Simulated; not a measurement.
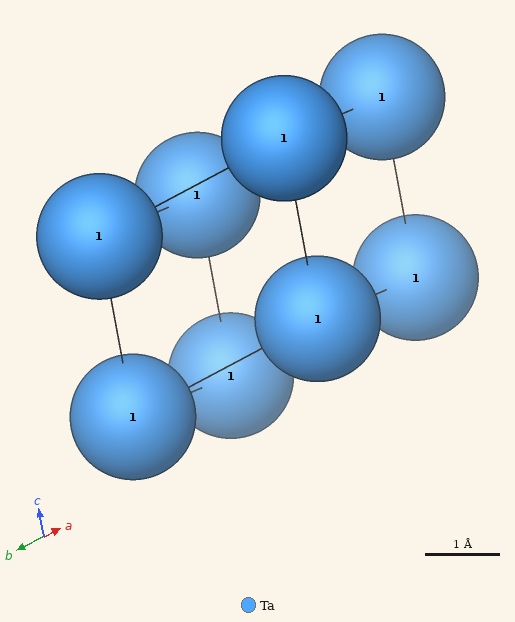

Fig. 1: The input geometry (spheres-only view of the cell of the calculation, seen at an oblique angle; atoms are numbered from 1 in the order of the input).

Field-gradient calculation of Ta

The run: field-gradient calculation of Ta (1 atom in the cell). Method and program: DFT, PBE, PAW with the program's default frozen-core files, scalar-relativistic, no spin polarisation.

The structure derives from an entry of the Crystallography Open Database. It belongs to a series of runs on one base structure; here: equal xy, yz and zx shear strains of -2 %, PAW files. Figures and captions count atoms from 1; the log counts them from 0 in places.

Input file:
```yaml
crystal:
  lattice:
    - [-1.6843056, 1.65128, 1.65128]
    - [1.65128, -1.6843056, 1.65128]
    - [1.65128, 1.65128, -1.6843056]
  atoms:
    - { symbol: Ta, position: [0.0, 0.0, 0.0] }
kpoints:
  mp_grid: { grid: [17, 17, 17] }
scf:
  occupations: { method: fermi_dirac, width: 0.08 }
hamiltonian:
  xc: pbe
  pseudopotentials: { kind: paw }
output:
  forces: true
  stress: true
  eigenvalues: true
  efg: { contact_densities: true }
  write_density: true
  write_potential: true
  elf: true
  volumetric_format: npy
```

Launch command:
```bash
dft run input.yaml --threads 1 --pin off --max-ram 3072MiB --backend cpu --events-out ev --progress --plain --runs-dir out
```

Log:
```
Ta: output.efg is read without spin–orbit coupling, which moves field gradients at and beside such atoms by some per cent and up to a factor of two; PAW files take it under magnetization.noncollinear and magnetization.spin_orbit
Engine: dft, x86_64-unknown-linux-gnu
Pseudopotentials: kind: paw
Pseudopotential: Ta, paw, valence charge 13, recommended cutoff 420 eV (normal), Ta.paw
Functional definition: PBE
  parameter kappa = 0.804
  parameter beta = 0.06672455060314922
  exchange = pbe_x(kappa = kappa, mu = beta*pi^2/3)
  correlation = pbe_c(beta = beta)
Crystal: 1 atoms, lattice volume = 18.005 Å³
Basis set: ecut = 420 eV, 357 PW (Γ), exchange–correlation on 40×40×40 points (8 copies of the dense FFT grid, shifted against one another)
Bands: 11, of which v1, the nominal top of the filled ones, is band 7 counted from 1 (6 counted from 0)
Symmetry: 12 space group operations
Space group: R-3m (ITA 166), of the structure as read, at distance tolerance 2.6e-5 Å
k-points: 489 of 4913
Non-local potential: Ta, projectors of the file, l = 0: 3, l = 1: 2, l = 2: 2, l = 3: 1
PAW form: soft (Blöchl's): semilocal exchange-correlation on the pseudo side does not see the compensation charge
PAW one-centre angular grid: Ta, 590 points (default); XC on 64 Gauss nodes
Initial density: superposition of atomic densities (neutral atoms: chi_scale 0, normalization atom), corrected by the library's trained network
Initial wavefunctions: pseudopotential atomic-orbital guess
Functional: x = pbe(κ = 0.804, μ = 0.2195149727645171), c = pbe(β = 0.06672455060314922)
SCF iter   1: F=—  HF=-9932.257451 eV  |F-HF|=—  |Δ(HF+E_count)|=         —  Δρ=2.51e-3  dr2=4.57e-4  ethr=1.77e-3  ⟨swp⟩=5.2  Hψ=30336  notcnv=0
preconditioner: auto → none  [metal: Δε(μ)=0.008 eV  Ē_g=8.327 eV  σ=0.080 eV  W_gap=0.03  n_scr=0 (ndim 8)  ℏωp=19.6 eV  f_vac=0.000  D(μ)=1.31/eV (n_scr^D=12)]
SCF iter   2: F=—  HF=-9932.257225 eV  |F-HF|=—  |Δ(HF+E_count)|=   2.26e-4  Δρ=1.12e-3  dr2=6.89e-5  ethr=3.51e-6  ⟨swp⟩=2.5  Hψ=11957  notcnv=0
SCF iter   3: F=—  HF=-9932.257290 eV  |F-HF|=—  |Δ(HF+E_count)|=   6.51e-5  Δρ=2.35e-4  dr2=2.65e-6  ethr=5.30e-7  ⟨swp⟩=1.6  Hψ=6165  notcnv=0
iter 4 did not close the SCF: its close was put off for the readings that it lacked (scf_convergence_deferred on its scf_iter line)
SCF iter   4: F=-9932.257293 eV  HF=-9932.257293 eV  |F-HF|=9.62e-9  |Δ(HF+E_count)|=   3.09e-6  Δρ=1.66e-5  dr2=2.55e-8  ethr=2.04e-8  ⟨swp⟩=2.1  Hψ=7695  notcnv=0
iter 5 did not close the SCF: its close was put off for the readings that it lacked (scf_convergence_deferred on its scf_iter line)
SCF iter   5: F=-9932.257293 eV  HF=-9932.257293 eV  |F-HF|=1.09e-10  |Δ(HF+E_count)|=   2.00e-9  Δρ=3.72e-6  dr2=6.51e-10  ethr=1.96e-10  ⟨swp⟩=2.2  Hψ=7984  notcnv=0
SCF iter   6: F=-9932.257293 eV  HF=-9932.257293 eV  |F-HF|=5.46e-12  |Δ(HF+E_count)|=  3.27e-11  Δρ=8.67e-7  dr2=2.54e-11  ethr=5.01e-12  ⟨swp⟩=4.1  Hψ=25050  notcnv=0
SCF 1 converged in 6 iterations: F = -9932.257293 eV  dr2 = 2.54e-11
  greatest PAW one-centre occupation: 0.999 electrons in one spin orbital (limit 2), on the Ta atom at site 0 (counted from 0), in its partial waves of l = 0
SCF converged after 6 iterations
Free energy (F): -9932.257293 eV
Harris-Foulkes:  -9932.257293 eV  (|F-HF|=5.46e-12)
Internal energy: -9932.229446 eV  (E = F + TS)
E sigma→0 (E₀):  -9932.243370 eV
Entropy (-TS):   -0.027847 eV (-27.847 meV/atom)
Fermi energy:    18.652449 eV
--- Per-component energies (eV) ---
  E_band       = -103.176750
  E_kinetic    = 366.241951
  E_local      = -547.633087  (includes V_loc(G=0)·N_el)
  E_nonlocal   = 14.931623
  E_hartree    = 190.268188
  E_xc         = -218.556163
  E_vxc        = -204.178415  (∫ρ·V_xc dr)
  E_paw        = -8396.707455  (= ΣΔE_a)
  E_vpaw       = -113.075371  (= ΣTr[D̂ρ^β])
  E_aug_tail   = 0.000141  (compensation charges beyond the density's cutoff)
  E_ewald      = -1340.774644
  E_smearing   = -0.027847  (= −TS)
  E_closure    = 0.000000  (closes the sum)
  Σ components = -9932.257293   (vs F -9932.257293, Δ=0.00e0)
--- Forces (eV/Å), atoms counted from 1 ---
  atom   1  Ta     0.00000000     0.00000000    -0.00000000
  max |Σ_I F_I| component: 1.64e-32 eV/Å
--- Stress (GPa, compression-positive) ---
        3.301085       1.524892       1.524892
        1.524892       3.301085       1.524892
        1.524892       1.524892       3.301085
  P = ⅓ Tr σ = 3.3011 GPa (33.011 kbar)
--- PAW observables at the nuclei: V_zz in 10²¹ V/m², potentials from the cell's mean, atoms counted from 1 ---
  atom   1  Ta V_zz =    +2.743311   η = 0.0000   by run symmetry: allowed
            electrostatic potential = -14501.683307 V   contact ρ = 8154558.674251 e/Å³
--- Band table (eV; the first three rows and the last of 489) ---
  k-point 0: bands = ["-48.4208", "-14.4014", "-14.4014", "-14.3020", "10.7497", "19.0599", "19.5266", "19.5266", "22.6906", "22.6906", "32.9177"]
  k-point 1: bands = ["-48.4166", "-14.4247", "-14.4013", "-14.3386", "10.9076", "19.1529", "19.4213", "19.5822", "22.4889", "22.6783", "33.0980"]
  k-point 2: bands = ["-48.4045", "-14.5199", "-14.4135", "-14.4010", "11.3629", "19.1337", "19.2257", "19.9032", "22.0734", "22.6569", "33.5391"]
  k-point 488: bands = ["-48.2179", "-15.2577", "-15.1561", "-15.1511", "14.8833", "14.9018", "24.7788", "24.9814", "25.5453", "27.0024", "27.7397"]
```

File rho_z.tsv:
```
# z_ang	rho[e/angstrom^3]
# format = dft-planar-average/11
# lattice	-1.684305600	1.651280000	1.651280000
# lattice	1.651280000	-1.684305600	1.651280000
# lattice	1.651280000	1.651280000	-1.684305600
# sites	1
# site	73	0.000000000	0.000000000	0.000000000
0.000000	1.219112e0
0.143965	1.202366e0
0.287929	1.144478e0
0.431894	1.033312e0
0.575859	8.728856e-1
0.719824	6.903791e-1
0.863788	5.225408e-1
1.007753	3.969479e-1
1.151718	3.217074e-1
1.295683	2.871216e-1
1.439647	2.779180e-1
1.583612	2.871216e-1
1.727577	3.217074e-1
1.871541	3.969479e-1
2.015506	5.225408e-1
2.159471	6.903791e-1
2.303436	8.728856e-1
2.447400	1.033312e0
2.591365	1.144478e0
2.735330	1.202366e0
```

File v_z.tsv:
```
# z_ang	v_es[eV]	v_tot[eV]
# format = dft-planar-average/11
# xc	pbe
# density_cutoff_ev	1680
# datasets	Ta=:simpson_from_first_knot:soft
# lattice	-1.684305600	1.651280000	1.651280000
# lattice	1.651280000	-1.684305600	1.651280000
# lattice	1.651280000	1.651280000	-1.684305600
# sites	1
# site	73	0.000000000	0.000000000	0.000000000
0.000000	-6.879958e-1	-1.589043e1
0.143965	-1.604146e-1	-1.526080e1
0.287929	1.341151e0	-1.344820e1
0.431894	3.588918e0	-1.068462e1
0.575859	6.259864e0	-7.325006e0
0.719824	9.016556e0	-3.772392e0
0.863788	1.159092e1	-4.012913e-1
1.007753	1.381550e1	2.499903e0
1.151718	1.557190e1	4.726617e0
1.295683	1.671556e1	6.117518e0
1.439647	1.711232e1	6.585170e0
1.583612	1.671556e1	6.117518e0
1.727577	1.557190e1	4.726617e0
1.871541	1.381550e1	2.499903e0
2.015506	1.159092e1	-4.012913e-1
2.159471	9.016556e0	-3.772392e0
2.303436	6.259864e0	-7.325006e0
2.447400	3.588918e0	-1.068462e1
2.591365	1.341151e0	-1.344820e1
2.735330	-1.604146e-1	-1.526080e1
```

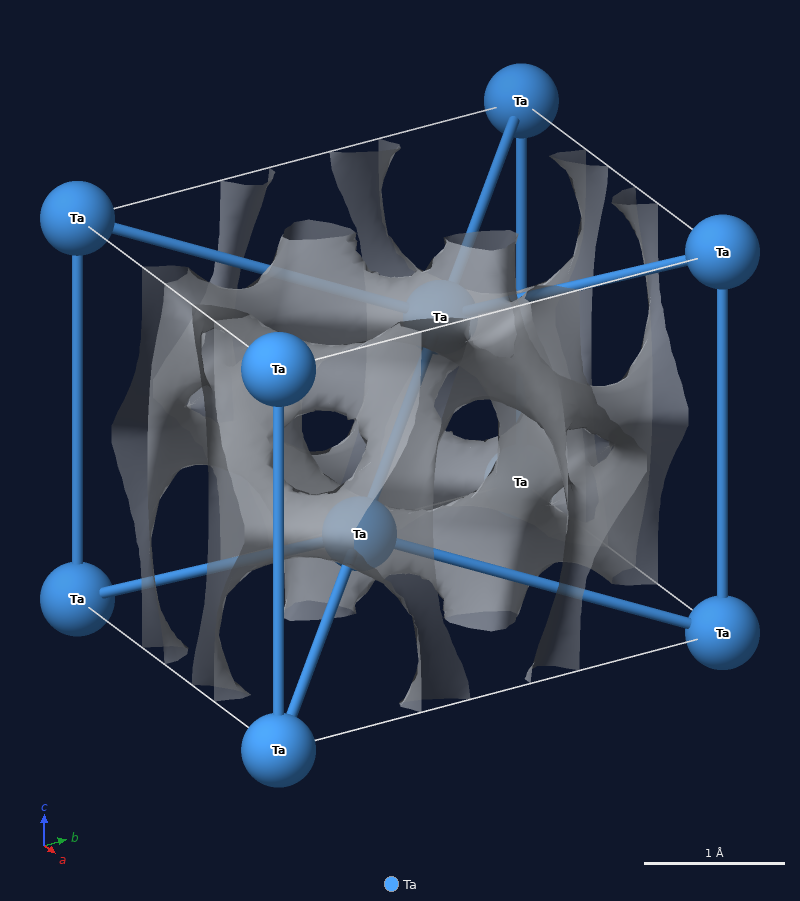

Fig. 2: Isosurface of the electron localisation function at 0.45 (grey), seen slightly off an axis. Only the valence region is drawn (cores and ρ < 0.01 e/Å³ removed). Sticks mark near contacts. The outline is the cell set on symmetry axes. The ELF exceeds this value in one network that runs through the whole crystal, counted in one cell of 3 atoms. Profiles from the grid: Ta–Ta (2.80 Å): the ELF is about 0.30 at the midpoint (no localised pair between them). Ta–Ta (2.88 Å): the ELF is about 0.30 at the midpoint; no shared electron pair. The plotted fields are those of the smooth pseudo-waves, so they aren't physical inside the PAW spheres.

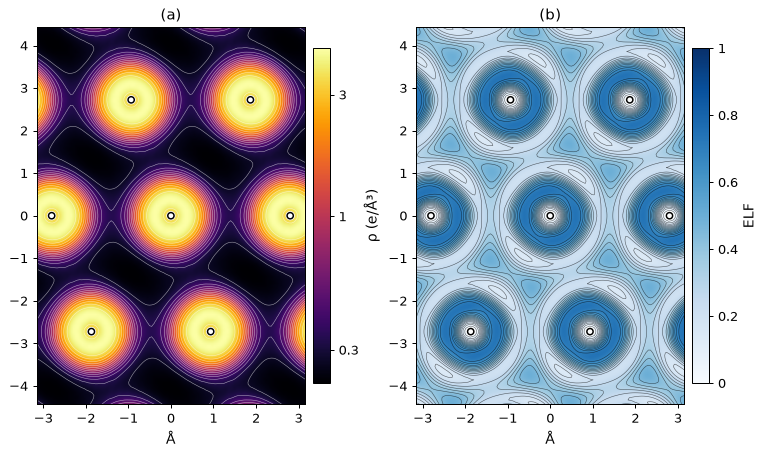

Fig. 3: (a) valence pseudo-density; (b) ELF on the (110) plane of the conventional cell. Circles mark the nuclei in the plane (Ta). Atoms in the plane: Ta. Ta–Ta (2.80 Å): ρ at the midpoint is about 0.34 e/Å³; the ELF is about 0.30 at the midpoint (no localised pair between them). Ta–Ta (2.88 Å): the density is about 0.3 e/Å³ at the midpoint; the ELF is about 0.30 at the midpoint; no shared electron pair. Away from the nuclei the density in this plane falls to 0.22 e/Å³ at its lowest. The strong features right at Ta lie inside the PAW spheres (semicore, d or f shells) and say nothing about bonding.

Results in brief:

```tsv
quantity	value
outcome	converged
space group (tolerance 0.01 Å)	R-3m (166)
electrons treated	13
free energy	−9932.2573 eV
Fermi energy	18.652 eV
pressure	3.30 GPa
field gradient V_zz (10²¹ V/m²)	Ta 2.74
largest force (length of the vector)	under 0.001 eV/Å
hardware	1 thread of Intel Xeon (Sapphire Rapids), 64 GiB of memory available, shared host
wall time	9.8 s (CPU time 6.4 s; the host was busy)
peak memory	0.48 GiB
```

The program warns: the field gradients leave out spin–orbit coupling. Spin–orbit coupling is left out, which matters for Ta.
